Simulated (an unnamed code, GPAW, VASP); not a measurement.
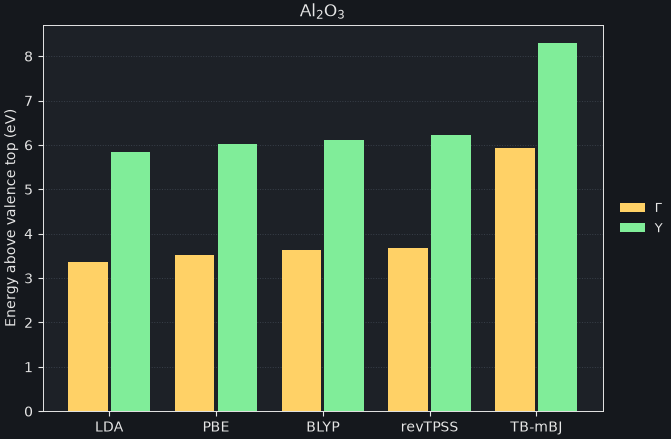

Lowest conduction level at each named k point, counted from the valence-band top at Γ, by several methods on one cell of Al₂O₃, space group Pnnm (No. 58), 10 atoms in the cell; a = 4.61 Å, b = 9.56 Å, c = 3.12 Å, α = 90.00°, β = 90.00°, γ = 90.00°. All runs are without spin-orbit coupling and carry no moments. In reduced coordinates of the cell that was run, Y is (0.5, 0, 0).

Q: How do the methods rank at Γ?

A: From low to high: LDA 3.36, PBE 3.52, BLYP 3.64, revTPSS 3.68, TB-mBJ 5.92 eV. Too close to rank are BLYP against revTPSS (different programs, potentials and cutoffs).

Q: Do the methods agree on which of these conduction levels is lowest?

A: Yes: all put it at Γ.

```csv
method,program,Γ (eV),Y (eV)
LDA,unnamed code,3.36,5.83
PBE,unnamed code,3.52,6.01
BLYP,unnamed code,3.64,6.11
revTPSS,VASP,3.68,6.22
TB-mBJ,GPAW,5.92,8.29
```

Settings. LDA: unnamed-code PAW, 6×3×9 k mesh, 420 eV cutoff, Fermi-Dirac smearing of 0.05 eV (unnamed code). PBE: unnamed-code PAW, 10×5×15 k mesh, 420 eV cutoff, Fermi-Dirac smearing of 0.05 eV (unnamed code). BLYP: unnamed-code PAW, 6×3×9 k mesh, 420 eV cutoff, Fermi-Dirac smearing of 0.05 eV (unnamed code). revTPSS: VASP PAW PBE potentials, release 64 (Al, O), 6×3×9 k mesh, 520 eV cutoff, Fermi-Dirac smearing of 0.05 eV (VASP 6.6.1). TB-mBJ: GPAW PAW data sets for LDA (gpaw-data 1.2.1), 4×2×6 k mesh, 800 eV cutoff, Fermi-Dirac smearing of 0.05 eV (GPAW 26.7.0).

These are five of the 12 methods that were run on this cell. The runs come from different programs and meshes, which adds differences of its own. The usual form of Al2O3 is corundum. LDA, BLYP, revTPSS and TB-mBJ: the PAW data sets were made with another functional. LDA, GGA and most meta-GGA functionals understate gaps. TB-mBJ: this is a model potential built to give gaps, with no total energy.

Wall times with 10 atoms in the input: BLYP band structure in the unnamed code, 10 s on 4 threads; PBE single point in the unnamed code, 14 s on 4 threads; LDA band structure in the unnamed code, 14 s on 4 threads. They ran on various AMD EPYC, Arm Neoverse and Intel Xeon processors. The hosts were shared, and the unnamed code was a development build.
